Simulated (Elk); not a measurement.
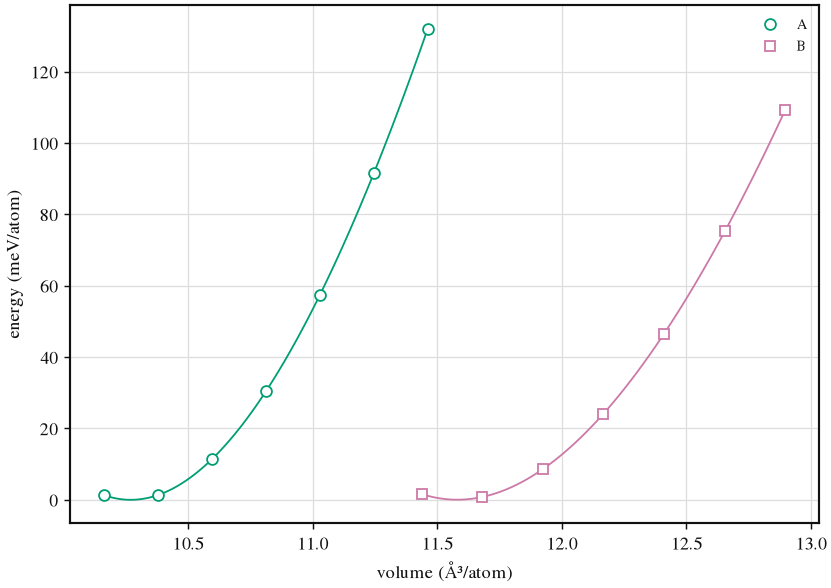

The figure compares two calculations of the energy against volume, each curve from its own zero. The first is for TaN, space group Fm-3m (No. 225).

The cell holds 2 atoms.

Method: all-electron LAPW DFT, no spin polarisation; energies at scaled volumes of the given cell, shape and fractions fixed, counted from the fit's minimum, third-order Birch-Murnaghan fit (Elk 11.2.3 (patched build)). Level: LDA.

- k mesh: 10×10×10
- occupations: Fermi–Dirac
- smearing width: 0.05 eV
- potentials: APW+lo converged
- program settings: rgkmax 10

In the second, Ta is replaced by Zr on all its sites, which gives ZrN in the same structure.

Which of A and B is the second calculation, and what did the change do?

B. The equilibrium volume rises from 10.27 to 11.58 Å³/atom (+13 %) and the bulk modulus falls from 373 to 283 GPa (−24 %).

V0 and the bulk modulus come from third-order Birch–Murnaghan fits.

Run times: of two timed runs behind this (LDA equation of state; inputs of 2 atoms), the shorter needed 4.3 min of wall time and the longer 5.7 min, on 2 threads of Arm Neoverse V2. Launch command: `OMP_NUM_THREADS=2 elk`. The hosts were shared with other jobs.
